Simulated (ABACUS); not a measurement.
**A series of single points on Li**

System: Li (Im-3m, 1 atom in the cell).
Method: Kohn-Sham DFT of a periodic cell, PBE, PseudoDojo NC SR 0.4.1 PBE standard, no spin polarisation (ABACUS 3.10.1).

The 7 runs differ only in the geometry, by an even scaling of the cell at fixed fractional positions. The structure derives from an entry of the Crystallography Open Database.

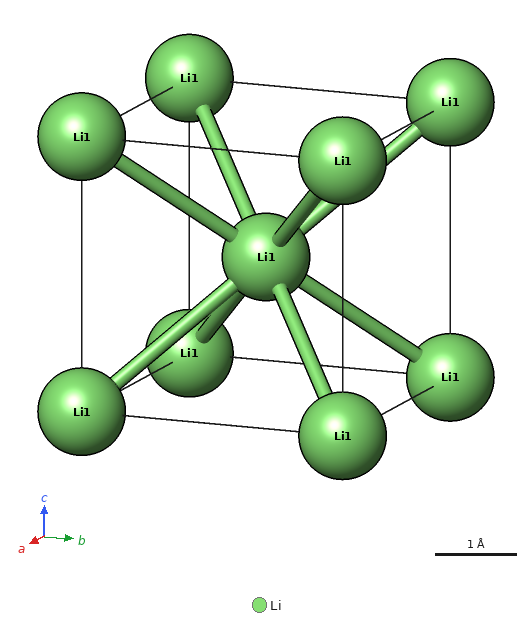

Figure 1. The structure of run 4 (ball-and-stick view of the cell 2 times as large as that of the calculation, set on its symmetry axes, seen slightly off an axis; atoms are numbered from 1 in the order of the input).

### Input of run 4
```
INPUT_PARAMETERS
suffix              Li
calculation         scf
basis_type          pw
pseudo_dir          ./
symmetry            1
dft_functional      pbe
ecutwfc             74
pseudo_rcut         10
nspin               1
nbands              6
ks_solver           dav
smearing_method     fd
smearing_sigma      0.00367493
scf_thr             1e-08
scf_nmax            100
mixing_type         broyden
mixing_beta         0.7
cal_force           1
cal_stress          1
kpar                4
```

### File STRU of run 4
```
ATOMIC_SPECIES
Li 6.9400 Li.upf

LATTICE_CONSTANT
1.8897261246

LATTICE_VECTORS
-1.7546500000 1.7546500000 1.7546500000
1.7546500000 -1.7546500000 1.7546500000
1.7546500000 1.7546500000 -1.7546500000

ATOMIC_POSITIONS
Direct

Li
0.0
1
0.0000000000 0.0000000000 0.0000000000 1 1 1
```

### File KPT of run 4
```
K_POINTS
0
Gamma
11 11 11 0 0 0
```

Command:
```bash
OMP_NUM_THREADS=1 mpirun -np 4 abacus > log
```

Lattice vectors (Å) and fractional positions of run 4:
```
  -1.754650    1.754650    1.754650
   1.754650   -1.754650    1.754650
   1.754650    1.754650   -1.754650
Li  0.000000  0.000000  0.000000
```

Run 2 differs from it as follows:
```diff
--1.7546500000 1.7546500000 1.7546500000
-1.7546500000 -1.7546500000 1.7546500000
-1.7546500000 1.7546500000 -1.7546500000
+-1.7309356065 1.7309356065 1.7309356065
+1.7309356065 -1.7309356065 1.7309356065
+1.7309356065 1.7309356065 -1.7309356065
```

### Results, with one run withheld

| run | volume per atom (Å³) | free energy per atom, from the lowest run given (meV) | pressure (GPa) |
| --- | --- | --- | --- |
| 1 | 20.312 | 0.00 | −0.06 |
| 2 | 20.744 | ? | ? |
| 3 | 21.177 | 1.67 | −0.60 |
| 4 | 21.609 | 3.52 | −0.83 |
| 5 | 22.041 | 5.98 | −1.04 |
| 6 | 22.473 | 8.99 | −1.24 |
| 7 | 22.905 | 12.50 | −1.42 |

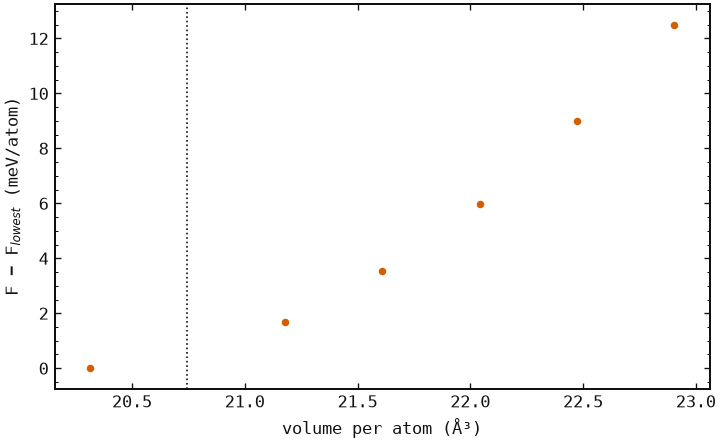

Figure 2. Free energy per atom of the runs given; the dotted line marks run 2.

What should run 2 give?

A cubic polynomial in V^(−2/3) (the Birch–Murnaghan form), fitted to the 6 runs given, misses them by under 0.01 meV per atom. With x = V^(−2/3) − 0.12844 Å⁻², it reads F = 4.1227 − 1364.9 x + 1.1474e+05 x² − 3.1187e+05 x³ (meV per atom). At run 2 it gives 0.47 meV per atom, and the run itself gives 0.47. The slope of the fit gives a pressure −dF/dV of −0.31 GPa there, and the run prints −0.34 GPa. The fit has no minimum inside this range.

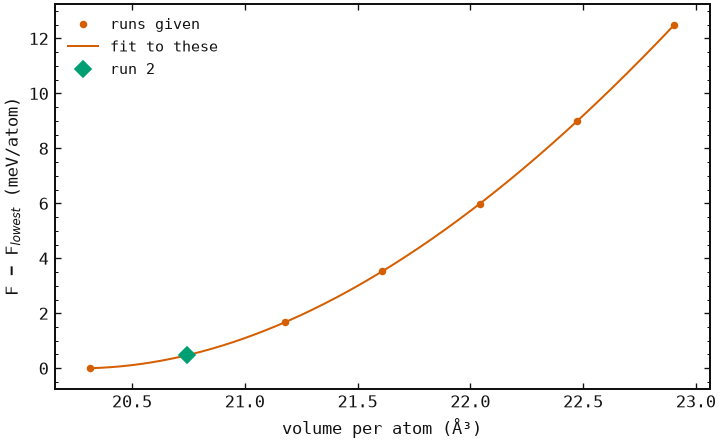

Figure 3. The fit and the withheld run.

### Some lines of the output (run 2)
```
[...]
                          Volume (Bohr^3) = 139.991
                             Volume (A^3) = 20.7445
 E_Fermi        0.0674348626         0.9174983750
 E_Fermi        0.0662735416         0.9016977930
 E_Fermi        0.0656591341         0.8933383497
 E_KS(sigma->0) -14.4086277520       -196.0394377882
 E_Fermi        0.0656076222         0.8926374948
 final etot is -196.04129281 eV
 EFERMI = 0.89263749479 eV
 TOTAL-PRESSURE: -3.420246 KBAR
 !FINAL_ETOT_IS -196.0412928105477874 eV
```

Cost: 7 timed runs behind this (PBE equation of state) took 1.1 to 1.6 s of wall time each (median 1.1 s), on 4 MPI ranks of AMD EPYC 9R45 (Zen 5). The hosts were shared, so the times are rough.
